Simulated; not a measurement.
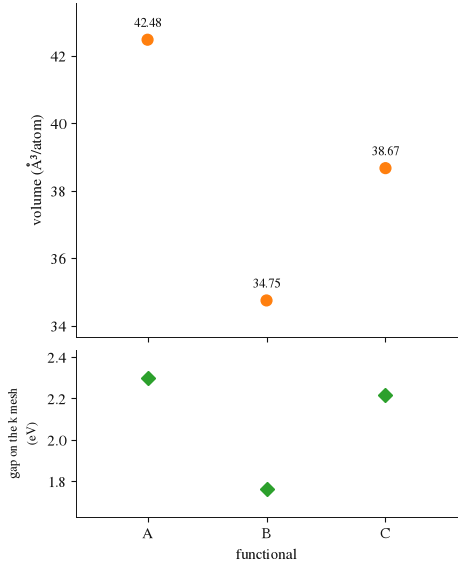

The picture above shows the volume by functional, with the gap on the k mesh below, for TlI, space group Cmcm (No. 63). The labels are replaced by letters. In alphabetical order the cases are: LDA; PBE; PBE+D3(BJ).

Cell as given: a = 6.854 Å, b = 6.854 Å, c = 5.251 Å, α = 90.00°, β = 90.00°, γ = 140.95°; 4 atoms.

Calculation: volume and cell lengths of one structure relaxed by several density functionals; plane waves with PAW datasets, Γ-centred k mesh. All runs: no spin polarisation.

```csv
setting,value
occupations,Gaussian
smearing width,0.02 eV
```

The space group named is that of the starting cell.

Which letter stands for which functional?

Answer. A: PBE (42.5 Å³/atom); B: LDA (34.8 Å³/atom); C: PBE+D3(BJ) (38.7 Å³/atom).

Timing: 3 of the runs behind this (inputs of 4 atoms) needed 74 s to 1.9 min of wall time each, on one thread of Intel Xeon Platinum 8488C (Sapphire Rapids). The hosts were shared with other jobs. The program was a development build.
